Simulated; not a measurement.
**Co$_{2}$Si: single-point calculation (part 3 of 3)**

Co$_{2}$Si (6 atoms in the cell); DFT r2SCAN, scalar-relativistic, plane waves, PAW, spin-polarised; cutoff 500 eV, 6×6×4 k-mesh, Gaussian smearing of 0.1 eV, collinear spins. The structure was made by swapping elements on the sites of another compound; it need not be a known phase. It belongs to a series of runs on one base structure; here: Ni -> Co on all its sites.

Geometry of the input (Å; fractional positions):
```
3.8981  0.0000  0.0000
-1.9490  3.3758  0.0000
0.0000  0.0000  4.9631
Si 0.3333  0.6667  0.7500
Si 0.6667  0.3333  0.2500
Co 0.0000  0.0000  0.0000
Co 0.0000  0.0000  0.5000
Co 0.3333  0.6667  0.2500
Co 0.6667  0.3333  0.7500
```

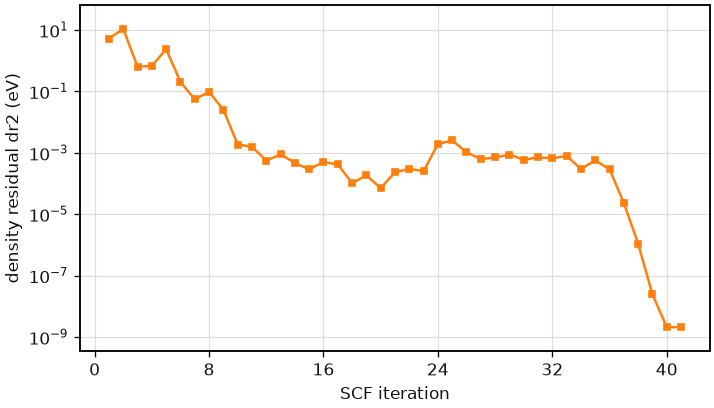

**Figure 1.** Convergence of the self-consistent field: density residual dr2 against the SCF iteration. The residual falls unevenly and jumps up by a factor of two or more 4 times on the way down.

```
SCF converged after 41 iterations
Stability not told: the lowest value that the SCF's own minimisation read on its close, 1.1e-1 (residual 7.3e-6), is positive but too near zero to vouch for directions that it does not look along: no lower mode is shown, and none is ruled out
Magnetization: 2.6740 μB (39.3370 up, 36.6630 down)
Absolute magnetization: 3.3661 μB (∫|ρ↑−ρ↓|, with the PAW one-centre terms)
Spin contamination: 0.1791 ħ² per cell (⟨S²⟩ above its minimum at these occupations)
Per-site moments (μB) at R_I (Å): [(-0.029136052157573804, 0.9283479620202159), (-0.029136052157573516, 0.9283479620202159), (1.1953217712365194, 1.023640302196875), (1.1953217712365178, 1.023640302196875), (0.3018296974660054, 0.9283479620202159), (0.30182969746600535, 0.9283479620202159)]
Free energy (F): -21805.466672 eV
Harris-Foulkes:  -21805.466672 eV  (|F-HF|=2.01e-9)
Internal energy: -21805.431739 eV  (E = F + TS)
E sigma→0 (E₀):  -21805.449205 eV
Entropy (-TS):   -0.034933 eV (-5.822 meV/atom)
Fermi energy:    17.011084 eV
--- Per-component energies (eV) ---
  E_band       = -1071.902229
  E_kinetic    = 1915.034221
  E_local      = -13234.777031  (includes V_loc(G=0)·N_el)
  E_nonlocal   = 1885.094746
  E_hartree    = 5690.087186
  E_xc         = -738.019318
  E_vxc        = -1027.430651  (∫ρ·V_xc dr)
  E_paw        = -7143.971831  (= ΣΔE_a)
  E_vpaw       = -2053.872712  (= ΣTr[D̂ρ^β])
  E_aug_tail   = 0.000134  (compensation charges beyond the density's cutoff)
  E_vtau       = 63.870470  (kinetic-family band-sum trace: ∫τ·v_τ [+ j·A + Jᵃ·Aᵃ] dr)
  E_ewald      = -10177.546154
  E_core_change = -1.333691  (= ΣΔE_core)
  E_smearing   = -0.034933  (= −TS)
  E_closure    = 0.000000  (closes the sum)
  Σ components = -21805.466672   (vs F -21805.466672, Δ=0.00e0)
--- Forces (eV/Å), atoms counted from 1 ---
  atom   1  Si    -0.00000000    -0.00000000     0.00000000
  atom   2  Si     0.00000000    -0.00000000     0.00000000
  atom   3  Co     0.00000000    -0.00000000     0.00000000
  atom   4  Co     0.00000000    -0.00000000     0.00000000
  atom   5  Co    -0.00000000    -0.00000000     0.00000000
  atom   6  Co     0.00000000     0.00000000     0.00000000
  max |Σ_I F_I| component: 3.70e-17 eV/Å
--- Stress (GPa, compression-positive) ---
       -6.480993      -0.000000       0.000000
        0.000000      -6.480993       0.000000
        0.000000       0.000000      -9.949274
  P = ⅓ Tr σ = -7.6371 GPa (-76.371 kbar)
--- Band table (eV; the first three rows and the last of 42) ---
  k-point 0 ↑: bands = ["-82.2266", "-82.2078", "-81.2787", "-81.2783", "-44.2416", "-44.0660", "-44.0140", "-44.0140", "-43.9916", "-43.9916", "-43.1533", "-43.1533", "-43.1532", "-43.1454", "-43.1454", "-43.1422", "4.2553", "8.8702", "10.5568", "11.8594", "11.8594", "12.9035", "13.2572", "13.2572", "13.4651", "13.4651", "13.4985", "13.4985", "15.5730", "15.5730", "15.6430", "15.6430", "15.6742", "16.0702", "16.0702", "16.6055", "16.6055", "16.6571", "16.9969", "20.5592", "20.5592", "20.6614", "20.6614", "20.7627", "20.8544", "22.1386", "22.1386", "23.6148", "26.2226", "26.2226", "27.1920", "27.1920", "27.5619"]
  k-point 1 ↑: bands = ["-82.2238", "-82.2106", "-81.2787", "-81.2784", "-44.2160", "-44.0919", "-44.0107", "-44.0107", "-43.9949", "-43.9949", "-43.1521", "-43.1521", "-43.1517", "-43.1466", "-43.1466", "-43.1439", "4.6496", "7.4819", "11.7046", "11.9693", "11.9693", "12.7967", "12.7967", "13.0309", "13.5511", "13.5511", "13.6929", "13.6929", "15.4209", "15.6850", "15.6850", "15.7812", "15.7812", "15.9403", "16.0678", "16.0678", "16.4995", "16.4995", "18.4874", "20.4653", "20.6664", "20.6664", "20.7334", "21.0060", "21.0060", "21.7224", "21.7224", "24.0404", "24.0861", "24.0861", "27.0080", "27.1545", "28.6441"]
  k-point 2 ↑: bands = ["-82.2172", "-82.2172", "-81.2785", "-81.2785", "-44.1541", "-44.1541", "-44.0028", "-44.0028", "-44.0028", "-44.0028", "-43.1493", "-43.1493", "-43.1493", "-43.1493", "-43.1479", "-43.1479", "5.7859", "5.7859", "12.2939", "12.2939", "12.2939", "12.2939", "12.8257", "12.8257", "13.6731", "13.6731", "13.6731", "13.6731", "15.3112", "15.3112", "15.8673", "15.8673", "15.8673", "15.8673", "16.2234", "16.2234", "16.2234", "16.2234", "20.0923", "20.0923", "21.0280", "21.0280", "21.0280", "21.0280", "22.0576", "22.0576", "22.1896", "22.1896", "22.1896", "22.1896", "26.0579", "26.0579", "30.8188"]
  k-point 20 ↓: bands = ["-80.7924", "-80.7924", "-80.3380", "-80.3380", "-42.6948", "-42.6948", "-42.6896", "-42.6896", "-42.6483", "-42.6483", "-42.2069", "-42.2069", "-42.1990", "-42.1990", "-42.1866", "-42.1866", "8.1117", "8.1117", "10.4469", "10.4469", "11.2737", "11.2737", "13.6005", "13.6005", "14.7282", "14.7282", "15.2622", "15.2622", "15.6812", "15.6812", "15.8277", "15.8277", "16.3742", "16.3742", "16.6859", "16.6859", "17.1688", "17.1688", "17.2700", "17.2700", "18.5251", "18.5251", "23.5273", "23.5273", "24.1683", "24.1683", "26.2611", "26.2611", "26.8289", "26.8289", "26.9527", "26.9527", "27.3405"]
--- Löwdin populations: 6 sites ---
  site symbol       q [e]    m [muB]
     0     Si      4.3627    -0.0837
     1     Si      4.3627    -0.0837
     2     Co     16.5135     1.1876
     3     Co     16.5135     1.1876
     4     Co     16.6939     0.2923
     5     Co     16.6939     0.2923
  spilling = 0.011312 (of n_electrons = 76.000000)
```

File populations.tsv:
```
# site	symbol	l	j	q_up	q_dn
# orbitals = lowdin
# n_electrons = 76.000000
# spilling = 0.011312
0	Si	0_3S	-	0.658241	0.664831
0	Si	1_3P	-	1.481279	1.558363
1	Si	0_3S	-	0.658241	0.664831
1	Si	1_3P	-	1.481279	1.558363
2	Co	0_3S	-	0.990105	0.990539
2	Co	0_4S	-	0.304888	0.313180
2	Co	1_3P	-	2.998254	2.998260
2	Co	2_3D	-	4.557342	3.360974
3	Co	0_3S	-	0.990105	0.990539
3	Co	0_4S	-	0.304888	0.313180
3	Co	1_3P	-	2.998254	2.998260
3	Co	2_3D	-	4.557342	3.360974
4	Co	0_3S	-	0.985347	0.985561
4	Co	0_4S	-	0.295273	0.313611
4	Co	1_3P	-	2.995932	2.996209
4	Co	2_3D	-	4.216554	3.905399
5	Co	0_3S	-	0.985347	0.985561
5	Co	0_4S	-	0.295273	0.313611
5	Co	1_3P	-	2.995932	2.996209
5	Co	2_3D	-	4.216554	3.905399
```

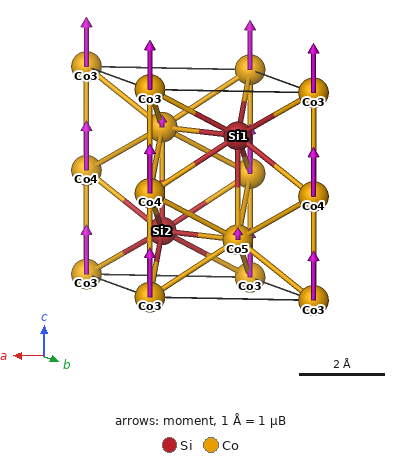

**Figure 2.** Magnetic moments of the sites as pink arrows (ball-and-stick view of the cell of the calculation, seen at an oblique angle; atoms are numbered from 1 in the order of the input); small moments hardly show. The run is collinear, so the axis drawn is arbitrary. Site moments: Co3, Co4 (1.20 μB); Co5, Co6 (0.30 μB). They are counted near the atoms and needn't add up to the moment of the cell.

Key numbers:

```json
{"quantity": "outcome", "value": "converged"}
{"quantity": "space group (tolerance 0.01 Å)", "value": "P6₃/mmc (194)"}
{"quantity": "electrons treated", "value": "76"}
{"quantity": "free energy", "value": "−21805.4667 eV"}
{"quantity": "Fermi energy", "value": "17.011 eV"}
{"quantity": "gap on the k-point mesh", "value": "none (metallic)"}
{"quantity": "net moment of the cell", "value": "2.67 μB"}
{"quantity": "integrated absolute moment", "value": "3.37 μB"}
{"quantity": "pressure", "value": "−7.64 GPa"}
{"quantity": "largest force (length of the vector)", "value": "under 0.001 eV/Å"}
{"quantity": "wall time", "value": "100 s"}
{"quantity": "peak memory", "value": "0.88 GiB"}
```

The electronic state found may not be the lowest one. The cell is under a tension of 7.6 GPa at this level, so it is not at its volume of zero pressure.

Hardware used: one thread of virtual AMD Turin (Zen 5). The host was shared with other jobs. The program was a development build.
